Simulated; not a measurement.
La₂NiO₄: several calculations on one system

Part 1: Relaxation

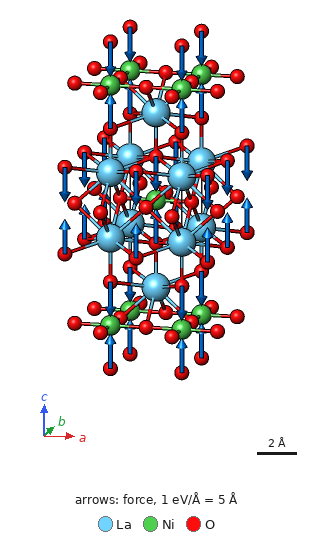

Starting geometry of crystalline La2NiO4 (built on the La2NiO4-type type) with the computed forces as blue arrows. The picture is a ball-and-stick view of the conventional cell (2 times the calculation's cell), seen slightly off an axis. Lengths and directions refer to the drawn axes.

Computed with DFT r2SCAN, scalar-relativistic, plane waves, PAW.

The input:
```yaml
crystal:
  lattice:
    - [-1.9279900877, 1.9279900877, 6.3894335113]
    - [1.9279900877, -1.9279900877, 6.3894335113]
    - [1.9279900877, 1.9279900877, -6.3894335113]
  atoms:
    - { symbol: La, position: [0.3632393312, 0.3632393312, 0.0] }
    - { symbol: La, position: [0.6367606688, 0.6367606688, 0.0] }
    - { symbol: Ni, position: [0.0, 0.0, 0.0], spin: 2.0 }
    - { symbol: O, position: [0.5, 0.0, 0.5] }
    - { symbol: O, position: [0.0, 0.5, 0.5] }
    - { symbol: O, position: [0.1804462126, 0.1804462126, 0.0] }
    - { symbol: O, position: [0.8195537874, 0.8195537874, 0.0] }
basis:
  ecutwfc: 500
  ecutrho_ratio: 4
kpoints:
  mp_grid: { grid: [10, 10, 10] }
hamiltonian:
  xc: r2scan
scf:
  occupations: { method: gaussian, width: 0.05 }
output:
  forces: true
  stress: true
  eigenvalues: true
  populations: true
magnetization:
  spin_polarized: true
relax:
  f_tol: 0.02
  max_steps: 40
  cell: { stress_tol: 0.2, fix: [volume] }
```

Launched with:
```bash
dft run input.yaml --threads 4 --pin off --max-ram 8192MiB --backend cpu --events-out ev --progress --plain --runs-dir out
```

### Is this structure relaxed? If not, where do the atoms go?

It isn't relaxed: the largest force vector, on O atoms, is 0.38 eV/Å. The atoms end up moving mostly along the starting forces (cosine between the two patterns 1.00). The energy falls by 43.1 meV per cell of the calculation in 4 accepted moves (6 points after the start). The largest force component goes from 0.38 to 0.00025 eV/Å. The pressure goes from −0.93 to −1.04 GPa. The line search rejected the trial step at point 2 of the run, counted from 0. At 1 point the geometry stayed and the basis and grid were re-selected for the new cell (energy shift of 0.1 meV per cell of the calculation at most each time). The largest moves relative to the cell, 0.039 Å, are those of O6 and O7. O7 goes along +c. Largest moves by element: O 0.039 Å, La 0.007 Å. Ni stays in place. The drawn cell changes at constant volume: a = b 3.856 → 3.895 Å (+1.0 %), c 12.779 → 12.522 Å (−2.0 %). Near-neighbour distances that change, for instance: Ni3–O6 2.306 → 2.221 Å, La1–La2 3.495 → 3.411 Å, Ni3–O4 1.928 → 1.948 Å, La1–O7 2.783 → 2.802 Å. The space group stays I4/mmm (No. 139).

Part 2: Relaxation

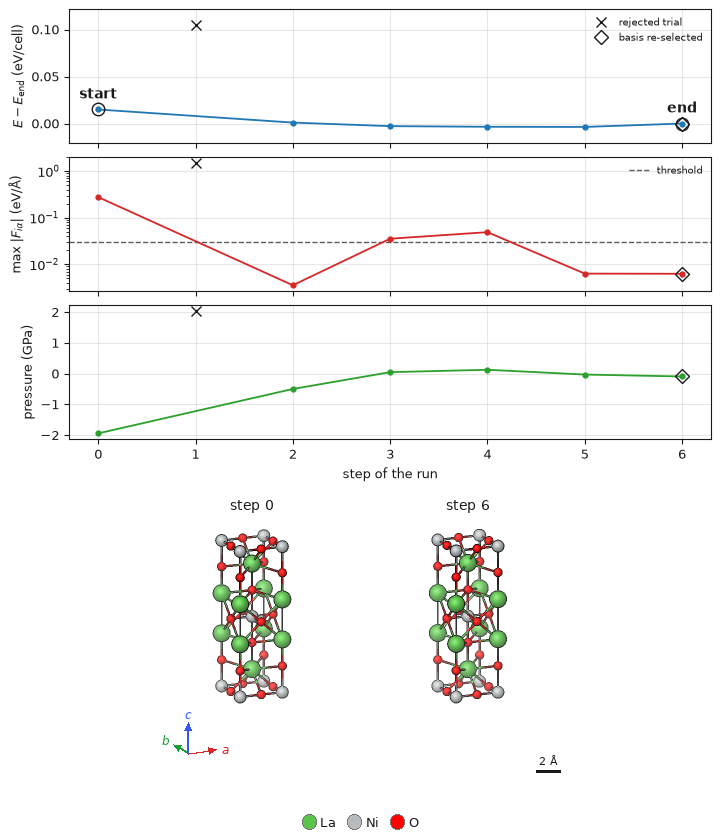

First and last geometry of a relaxation of crystalline La2NiO4 (built on the La2NiO4-type type) (coarse preliminary run), with the history of the run. A ball-and-stick model of the conventional cell (2 times the calculation's cell), seen slightly off an axis. Lengths and directions refer to the drawn axes.

Theory: DFT PBE, scalar-relativistic, plane waves, PAW. Set-up: plane-wave cutoff 420 eV; k-point mesh 8 × 8 × 8; occupations gaussian; smearing width 0.05 eV; collinear spin; cell and atoms relaxed; force threshold 0.03 eV/Å; at most 60 steps.

**Did the run converge, and what did it change?**

It converged. Over 4 accepted moves (6 points after the start) the energy falls by 15.0 meV per cell of the calculation. Largest force component: 0.28 eV/Å at the start, 0.0063 eV/Å at the end. Pressure: −1.94 GPa at the start and −0.09 GPa at the end. The line search rejected the trial step at point 1 of the run, counted from 0. At 1 point the geometry stayed and the basis and grid were re-selected for the new cell (energy shift of 3.6 meV per cell of the calculation at most each time). The largest moves relative to the cell, 0.010 Å, are those of La and O atoms. Largest moves by element: O 0.010 Å, La 0.009 Å. Ni stays in place. Cell: a = b 3.889 → 3.856 Å (−0.8 %), c 12.725 → 12.779 Å (+0.4 %). Volume −1.3 %. Among the contacts that change: La–Ni 3.259 → 3.239 Å, Ni–O 2.287 → 2.306 Å, La–O 2.802 → 2.783 Å, Ni–O 1.944 → 1.928 Å. The space group stays I4/mmm (No. 139). The run took 78 s on 4 threads of Arm Neoverse V2, with other jobs on the host, peak memory 0.71 GiB.

Part 3: A change

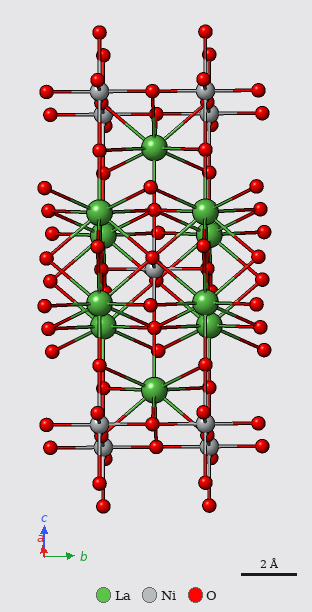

Reference structure: crystalline La2NiO4 (built on the La2NiO4-type type). A ball-and-stick model of the conventional cell (2 times the calculation's cell), seen from a free direction. Lengths and directions refer to the drawn axes.

The calculation used an electronic-structure code, DFT r2SCAN, scalar-relativistic, plane waves, PAW. (plane-wave cutoff 500 eV; k-point mesh 10 × 10 × 10; occupations gaussian; smearing width 0.05 eV; collinear spin)

Now this is done to it. The cell is strained by +3.0 % along b and none across it (volume +3.0 %), the atoms keeping their fractional coordinates. No relaxation follows.

Input file:
```yaml
crystal:
  lattice:
    - [-1.9427591653, 2.0010419403, 6.2489160875]
    - [1.9427591653, -2.0010419403, 6.2489160875]
    - [1.9427591653, 2.0010419403, -6.2489160875]
  atoms:
    - { symbol: La, position: [0.3637708279, 0.3637708279, 0.0] }
    - { symbol: La, position: [0.6362291721, 0.6362291721, 0.0] }
    - { symbol: Ni, position: [0.0, 0.0, 0.0], spin: 1.77 }
    - { symbol: O, position: [0.5, 0.0, 0.5] }
    - { symbol: O, position: [0.0, 0.5, 0.5] }
    - { symbol: O, position: [0.1771953568, 0.1771953568, 0.0] }
    - { symbol: O, position: [0.8228046432, 0.8228046432, 0.0] }
basis:
  ecutwfc: 500
  ecutrho_ratio: 4
kpoints:
  mp_grid: { grid: [10, 10, 10] }
hamiltonian:
  xc: r2scan
scf:
  occupations: { method: gaussian, width: 0.05 }
output:
  forces: true
  stress: true
  eigenvalues: true
  populations: true
magnetization:
  spin_polarized: true
```

Command:
```bash
dft run input.yaml --threads 4 --pin off --max-ram 8192MiB --backend cpu --events-out ev --progress --plain --runs-dir out
```

**Predict the response.**

Energy change: +10.1 meV per atom. Pressure: 0.1 GPa before, −4.2 GPa after. The principal stresses (compression positive) are −1.7 GPa along a, −3.1 GPa along c, −7.7 GPa along b. The largest forces, 0.097 eV/Å, act on O6 and O7; on O6 it points along +c. The absolute magnetisation per cell goes from 2.07 to 2.08 μB (net moment 1.99 and 2.00 μB). Near-neighbour distances before and after: Ni–O 1.943 → 1.943 to 2.001 Å, La–O 2.583 → 2.583 to 2.627 Å, La–O 2.795 → 2.836 Å. The space group (tolerance 0.01 Å) goes from I4/mmm (No. 139) to Immm (No. 71).

The changed structure in the same view:

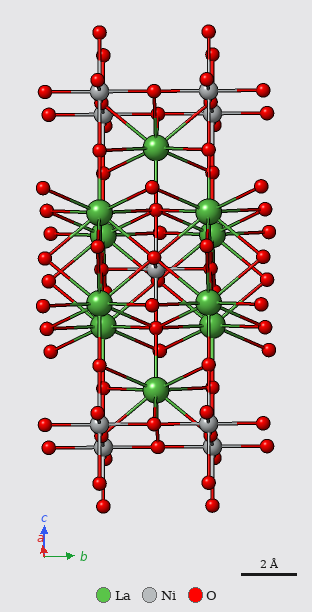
